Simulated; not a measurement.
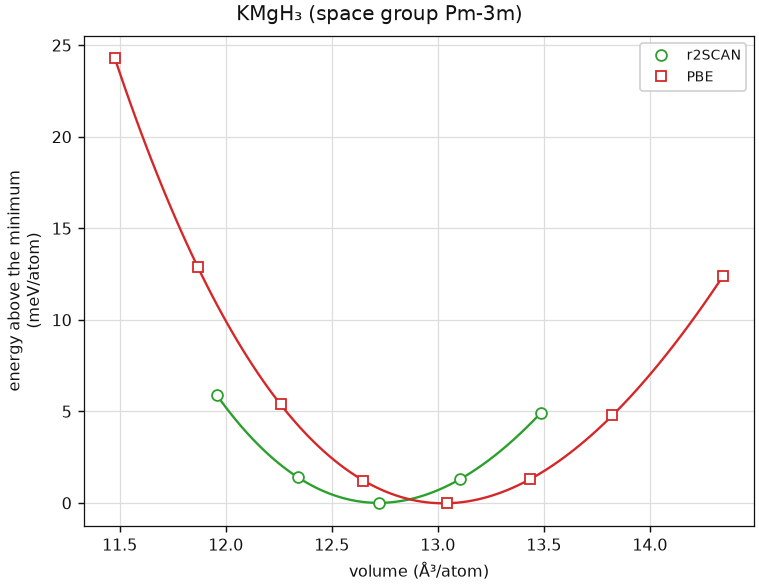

Plotted: energy above the minimum against volume, with one curve for each functional, for KMgH₃ (space group Pm-3m).

How it was computed, with an electronic-structure code: third-order Birch-Murnaghan fit to density functional energies at scaled volumes of the given relaxed cell, shape and atoms relaxed at each volume (as far as symmetry leaves them free); energies count from the fitted minimum; plane waves with PAW datasets, Γ-centred k mesh. All runs: no spin polarisation.

occupations Gaussian; smearing width 0.02 eV.

Settings that differ: r2SCAN: wave cutoff 500 eV, k mesh 6×6×6; PBE: wave cutoff 420 eV, k mesh 8×8×8.

Order the curves by fitted equilibrium volume, smallest first.

Answer. r2SCAN 12.72, PBE 13.03 Å³/atom.

Order the curves by fitted bulk modulus, smallest first.

Answer. PBE 34.7, r2SCAN 37.5 GPa.

The computed values:

r2SCAN:
```json
{"volume (Å³/atom)": "11.960", "energy above the minimum (meV/atom)": "5.9"}
{"volume (Å³/atom)": "12.342", "energy above the minimum (meV/atom)": "1.4"}
{"volume (Å³/atom)": "12.723", "energy above the minimum (meV/atom)": "0.0"}
{"volume (Å³/atom)": "13.105", "energy above the minimum (meV/atom)": "1.3"}
{"volume (Å³/atom)": "13.487", "energy above the minimum (meV/atom)": "4.9"}
```

PBE:
```json
{"volume (Å³/atom)": "11.477", "energy above the minimum (meV/atom)": "24.3"}
{"volume (Å³/atom)": "11.868", "energy above the minimum (meV/atom)": "12.9"}
{"volume (Å³/atom)": "12.259", "energy above the minimum (meV/atom)": "5.4"}
{"volume (Å³/atom)": "12.650", "energy above the minimum (meV/atom)": "1.2"}
{"volume (Å³/atom)": "13.042", "energy above the minimum (meV/atom)": "0.0"}
{"volume (Å³/atom)": "13.433", "energy above the minimum (meV/atom)": "1.3"}
{"volume (Å³/atom)": "13.824", "energy above the minimum (meV/atom)": "4.8"}
{"volume (Å³/atom)": "14.346", "energy above the minimum (meV/atom)": "12.4"}
```

Wall-clock times with 5 atoms in the input, where recorded: PBE cell relaxation, 1.2 s on 4 threads; PBE single point (7 runs), 3.3 to 4.3 s each on one thread; r2SCAN single point (4 runs), 14 to 17 s each on one thread; r2SCAN cell relaxation, 57 s on one thread. They ran on Intel Xeon Platinum 8488C (Sapphire Rapids) or Intel Xeon at 2.5 GHz (Skylake/Cascade Lake), where recorded. Each time covers all that its run computed. Some hosts were shared with other jobs. The program was a development build.
